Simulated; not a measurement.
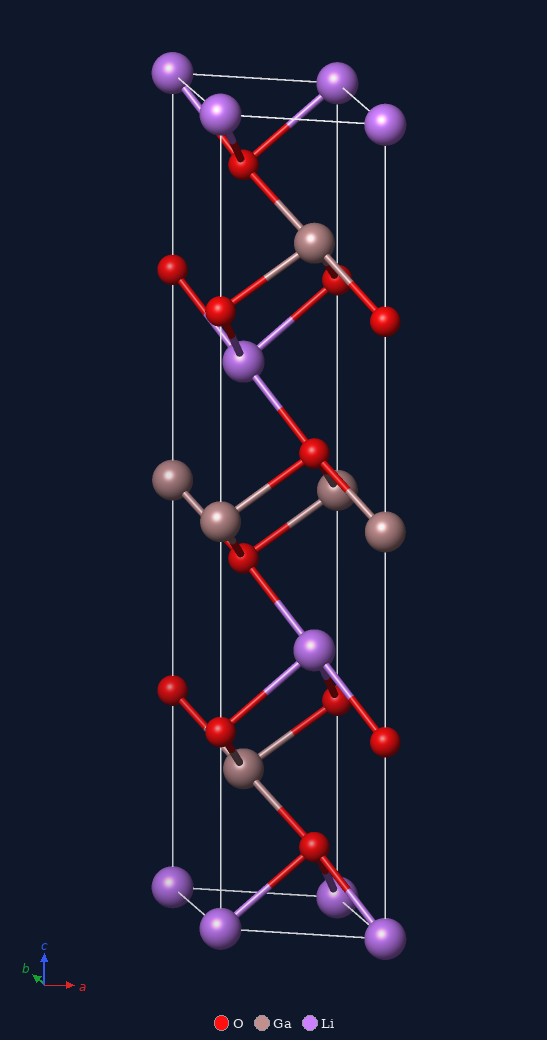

We look at a ball-and-stick model of the crystal slightly off an axis. The parallelepiped is the conventional unit cell. Cell: a = 2.94 Å, b = 2.94 Å, c = 14.59 Å, α = 90.00°, β = 90.00°, γ = 120.00°.

The structure is a structure as deposited in the Crystallography Open Database, scaled to 102.7 % of the listed volume; no relaxation was done. The program was used for an electronic-structure calculation on it.

### Describe the arrangement of the atoms.

It has the composition LiGaO₂. The lattice is rhombohedral (trigonal R) and the space group R-3m (No. 166). Prototype: α-NaFeO₂ type. Atoms per cell: 12 (3 Li, 3 Ga, 6 O). O bonds to three Ga and three Li in a distorted octahedral arrangement (about 2.0 Å to Ga, 2.2 Å to Li). Each Ga has six O in an octahedral arrangement at about 2.0 Å. About every Li there are six O in an octahedral arrangement at about 2.2 Å. With all bonds counted the structure is a three-dimensional framework. Leaving out the bonds to Li, what remains is GaO2 layers parallel to (001).

All computed values are from DFT, PAW plane waves, r2SCAN. Settings: a basis cut at 500 eV, k-points about 0.25 Å⁻¹ apart, Fermi-Dirac smearing of 0.1 eV, no spin polarisation.

### What does the calculation say: metal or gapped?

An insulator at this level, with a gap of 4.56 eV on the k-mesh.

### What does a Bader analysis give?

Li +0.91 e; Ga +1.94 e; O -1.43 e.

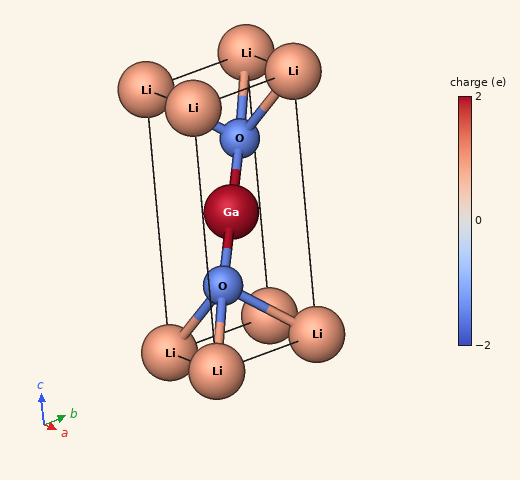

The atoms coloured by those charges. The run's cell of 4 atoms is drawn, so axes and origin can differ from the first picture.

### Has the structure come to rest?

No. The largest force is 0.38 eV/Å, on O. The pressure is -6.0 GPa, so the cell would contract.

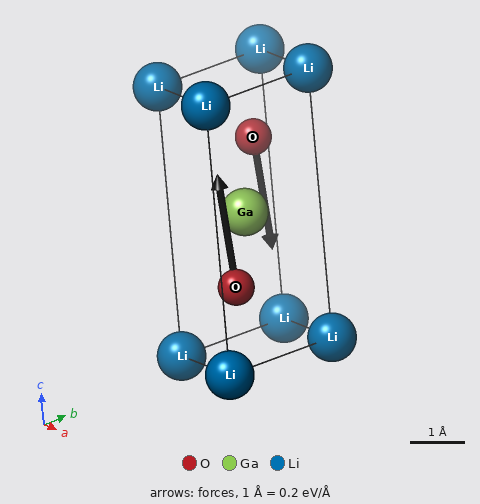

The forces as arrows. The run's cell of 4 atoms is drawn, so axes and origin can differ from the first picture.

Timing: the run behind this (4 atoms in its input) took 28 s (wall time) on one thread (processor not recorded). The program was a development build.
